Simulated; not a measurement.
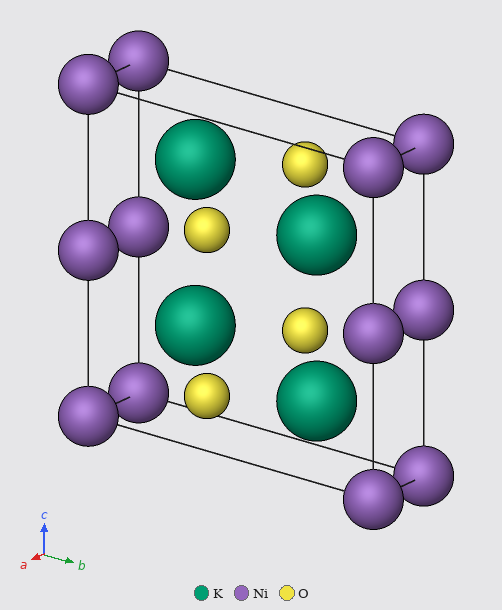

The figure gives a spheres-only picture of the atoms, viewed slightly off an axis. Lines trace the edges of the cell (the run's own, in a reduced setting).

```
CELL_PARAMETERS angstrom
-3.97432 0.00000 0.00000
1.98716 -1.98716 6.45415
0.00000 7.94864 0.00000
ATOMIC_POSITIONS crystal
K 0.65740 0.31480 0.32870
K 0.65740 0.31480 0.82870
K 0.34260 0.68520 0.17130
K 0.34260 0.68520 0.67130
Ni 0.00000 0.00000 0.00000
Ni 0.00000 0.00000 0.50000
O 0.86860 0.73720 0.43430
O 0.86860 0.73720 0.93430
O 0.13140 0.26280 0.06570
O 0.13140 0.26280 0.56570
```

Level of theory and settings: DFT, PAW plane waves, PBE+U, a cutoff energy of 420 eV, k-points about 0.37 Å⁻¹ apart, Fermi-Dirac smearing of 0.055 eV, U_eff = 5.39 eV on Ni d, collinear spins. The state is ferromagnetic.

Q: State the Bader charges by element.

A: K +0.82 e; Ni +0.71 e; O -1.17 e.

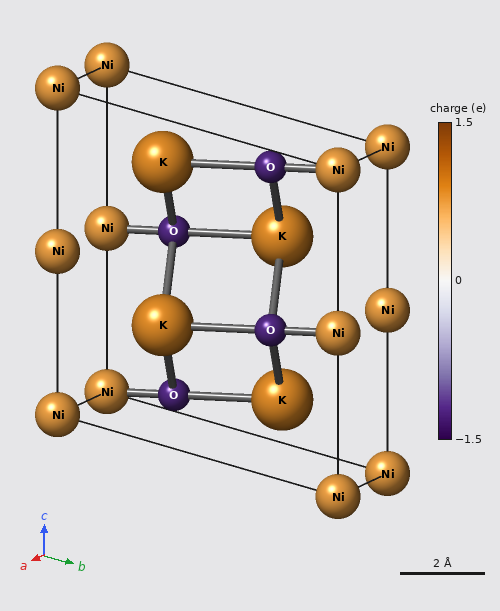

The atoms coloured by those charges.

The structure is a structure as deposited in the Crystallography Open Database, scaled to 101.6 % of the listed volume; no relaxation was done. It was the input of a calculation with the program.

At this level of theory the cell isn't at rest (forces up to 0.8 eV/Å), so its distances can differ from those at equilibrium, the more so the softer the solid, and its magnetic state may change on relaxation.

Run time: the run behind this (10 atoms in its input) took 2.8 min of wall time on 2 threads (processor not recorded). The program was a development build.
